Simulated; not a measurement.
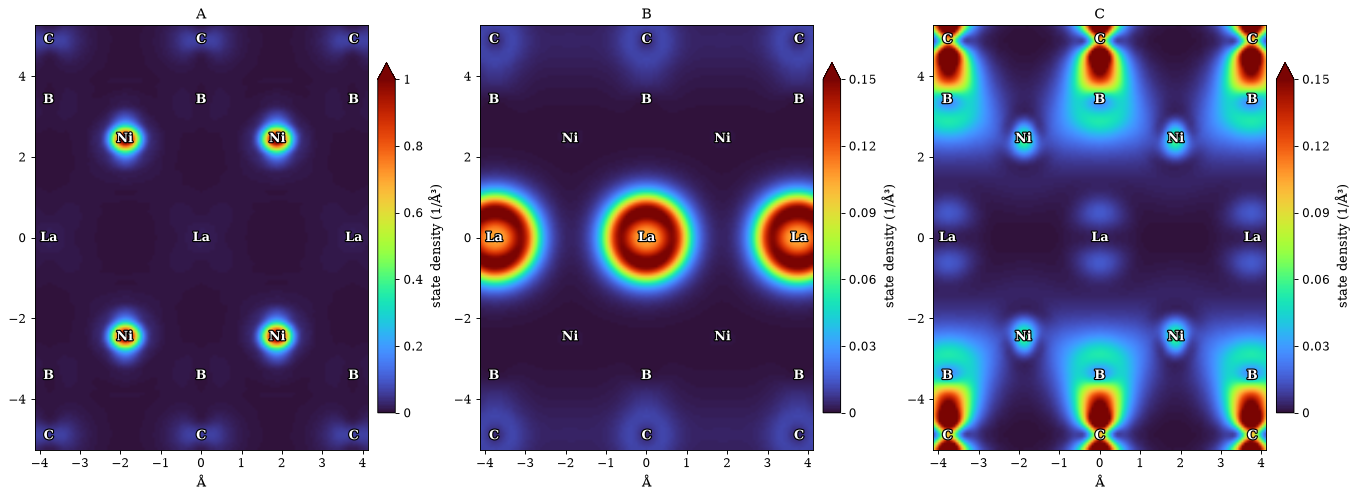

LaNi$_{2}$B$_{2}$C: densities of the states in three energy windows, on the (100) plane of the conventional cell.

Space group I4/mmm; computed without spin polarisation. The cell comes from a database of computed structures, not from a measurement.

Theory: DFT PBE, scalar-relativistic, plane waves, PAW.

Core electrons are frozen (PAW), so the fields are smoothed inside the atomic spheres.

**Match the panels to the energy ranges (zero at the Fermi level): −17.0 to −15.3 eV, −9.3 to −6.2 eV and −1.2 to 0.0 eV.**

Panel A: −1.2 to 0.0 eV, the filled states just under the Fermi level, mainly Ni 3d (60 %), La 5d (10 %) and C 2p (10 %).
Panel B: −17.0 to −15.3 eV, a separate group of bands (semicore or deep states), mainly La 5p (85 %).
Panel C: −9.3 to −6.2 eV, the lower third of the occupied valence band, mainly B 2s (30 %), C 2p (25 %) and B 2p (15 %).
The characters are Löwdin shares on a minimal set of atomic orbitals.

Run times: of two timed runs behind this (inputs of 6 atoms), the shorter took 4.4 s of wall time and the longer 40 s, on 2 threads of Intel Xeon 6975P-C (Granite Rapids). The hosts were shared, and the program was a development build.
